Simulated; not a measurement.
System: ScCu.

```cif
data_structure
_symmetry_space_group_name_H-M 'P 1'
_symmetry_Int_Tables_number 1
_cell_length_a 3.2587
_cell_length_b 3.2587
_cell_length_c 3.2587
_cell_angle_alpha 90.000
_cell_angle_beta 90.000
_cell_angle_gamma 90.000
_cell_volume 34.60
loop_
_atom_site_label
_atom_site_type_symbol
_atom_site_fract_x
_atom_site_fract_y
_atom_site_fract_z
_atom_site_occupancy
Sc1 Sc 0.50000 0.50000 0.50000 1
Cu1 Cu 0.00000 0.00000 0.00000 1
```

Space group Pm-3m; computed without spin polarisation.

Method: DFT PBE, scalar-relativistic, plane waves, PAW.

Q: What can the converged valence pseudo-density and electron localisation function tell about the bonding?

A: Sc–Cu (2.82 Å): the density is about 0.19 e/Å³ at the midpoint; the ELF is about 0.25 at the midpoint: no shared electron pair shows on this line.

Q: Does the calculation make it a metal, or give it a gap?

A: It has no gap at the Fermi level at this level of theory.

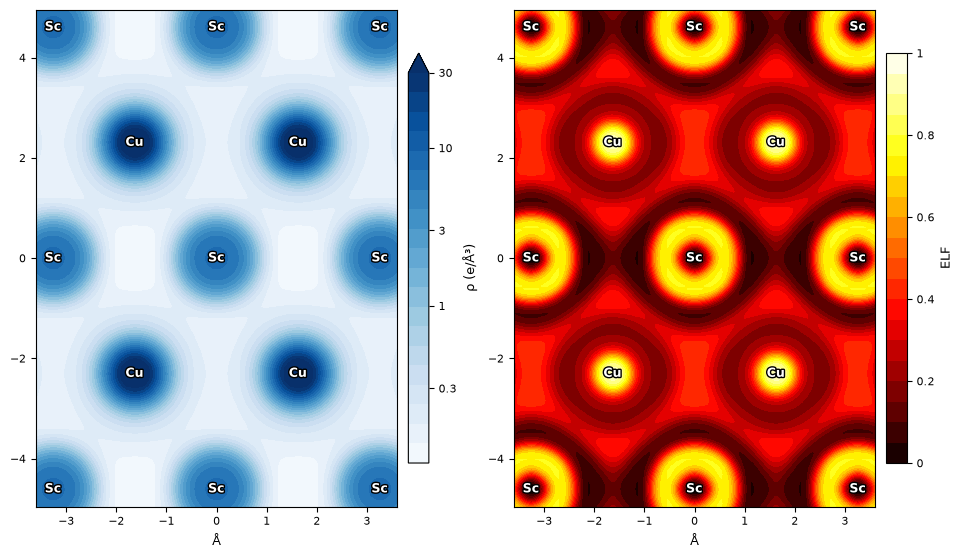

Computed valence pseudo-density and electron localisation function on the (101̄) plane of the conventional cell, in this order. 

Core electrons are frozen (PAW), and the valence fields are smoothed inside the atomic spheres.

Timing: a run of the PBE cell relaxation behind this (2 atoms in its input) took 23 s of wall time on one thread of Arm Neoverse V1. The command was `dft run input.yaml --threads 1 --pin off --max-ram 2560MiB --backend cpu --events-out ev --progress --plain --runs-dir out`. The host was shared, and the program was a development build.
